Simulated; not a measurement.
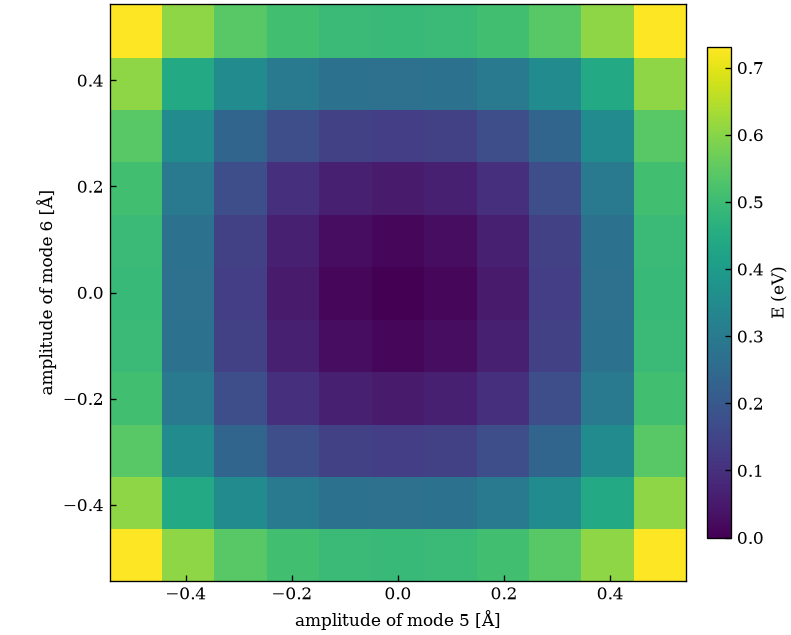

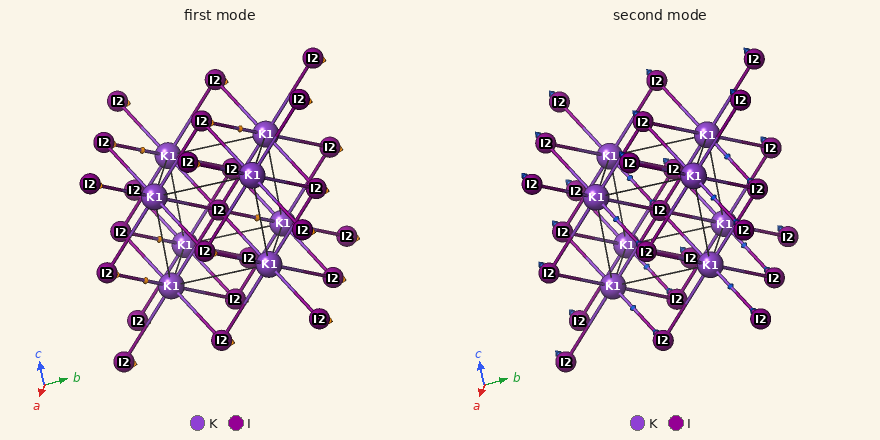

Energy landscape of KI (Fm-3m, No. 225; 2 atoms in the cell). The energy is mapped over two normal modes frozen in (zone-centre modes of the 2-atom cell of this scan). The first coordinate is: amplitude of mode 5 (114 cm⁻¹), largest displacement; the second: amplitude of mode 6 (114 cm⁻¹), largest displacement. Nothing is relaxed (the cell and all other modes fixed). The grid has 11 × 11 points; 21 points were computed and 100 follow by symmetry. Points are written as (first, second). Energies: eV per cell, counted from the lowest grid point. Theory: DFT LDA, scalar-relativistic, plane waves, PAW. Settings: cutoff 420 eV, k-mesh 6×6×6, gaussian smearing 0.05 eV, no spin polarisation.

The picture shows one coloured cell a grid point. The second picture is the structure at the lowest point

Q: Summarise what can be read from the map.

A: The lowest grid point is at (0.000 Å, 0.000 Å). No other kind of well shows on this grid. The highest grid point, (−0.494 Å, −0.494 Å), lies 0.730 eV above the lowest. The gap on the k-mesh is 3.9 eV at the lowest point and runs from 3.9 to 3.9 eV over the map.

Grid values (eV):

```tsv
second ↓, first →	−0.494	−0.395	−0.296	−0.198	−0.099	0.000	0.099	0.198	0.296	0.395	0.494
0.494	0.730	0.605	0.539	0.508	0.496	0.493	0.496	0.508	0.539	0.605	0.730
0.395	0.605	0.442	0.349	0.299	0.275	0.268	0.275	0.299	0.349	0.442	0.605
0.296	0.539	0.349	0.236	0.172	0.141	0.132	0.141	0.172	0.236	0.349	0.539
0.198	0.508	0.299	0.172	0.100	0.064	0.053	0.064	0.100	0.172	0.299	0.508
0.099	0.496	0.275	0.141	0.064	0.024	0.012	0.024	0.064	0.141	0.275	0.496
0.000	0.493	0.268	0.132	0.053	0.012	0.000	0.012	0.053	0.132	0.268	0.493
−0.099	0.496	0.275	0.141	0.064	0.024	0.012	0.024	0.064	0.141	0.275	0.496
−0.198	0.508	0.299	0.172	0.100	0.064	0.053	0.064	0.100	0.172	0.299	0.508
−0.296	0.539	0.349	0.236	0.172	0.141	0.132	0.141	0.172	0.236	0.349	0.539
−0.395	0.605	0.442	0.349	0.299	0.275	0.268	0.275	0.299	0.349	0.442	0.605
−0.494	0.730	0.605	0.539	0.508	0.496	0.493	0.496	0.508	0.539	0.605	0.730
```

The whole map (21 points run) took 4.3 min on 1 thread of Arm Neoverse N1 (shared host).
